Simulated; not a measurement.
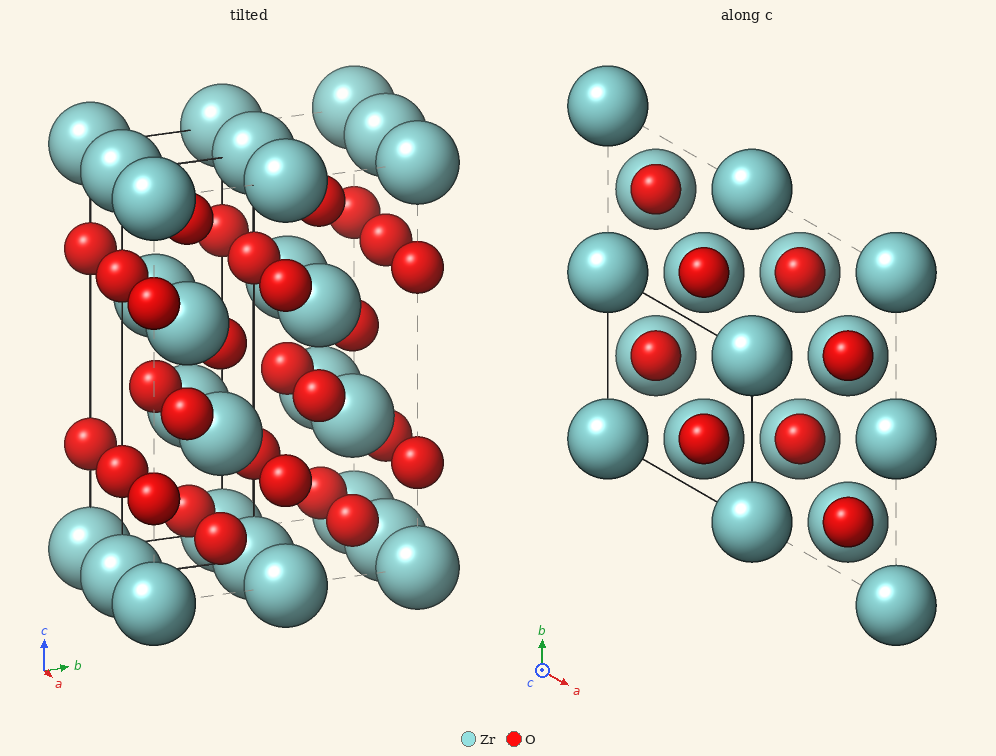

A spheres-only rendering, viewed slightly off an axis and along the c axis. A 2×2×1 array of cells is drawn; the conventional unit cell has the solid edges.

ZrO2, space group P-3m1 (No. 164), a = 3.59 Å, b = 3.59 Å, c = 8.48 Å, α = 90.00°, β = 90.00°, γ = 120.00°.

The calculation used an electronic-structure code, DFT PBE, scalar-relativistic, plane waves, PAW, with 420 eV cutoff, k-points about 0.29 Å⁻¹ apart, Gaussian smearing of 0.05 eV, no spin polarisation.

Question: Is it conducting or gapped at this level?

Answer: An insulator at this level, with a gap of 3.63 eV on the k-mesh (the true edges may lie between mesh points, so the gap can be somewhat smaller).

Question: Give the pressure and its sign.

Answer: The computed pressure is 21.8 GPa (compressed: it would expand).

Starting structure: a structure as deposited in the Crystallography Open Database. The crystal was then opened or pressed together across a cut. The program was used for an electronic-structure calculation on it.

At this level of theory the run's own cell isn't at rest (compressed, at 22 GPa and forces up to 4.0 eV/Å), so its distances can differ from those at equilibrium, the more so the softer the solid.

Time and hardware: the PBE single point behind this (9 atoms in its input) took 2.6 s of wall time on 2 threads of Arm Neoverse V1, with a peak memory of 0.38 GiB. Launch command: `dft run input.yaml --threads 2 --pin off --max-ram 5120MiB --backend cpu --events-out ev --progress --plain --runs-dir out`. The host was shared with other jobs. The program was a development build.
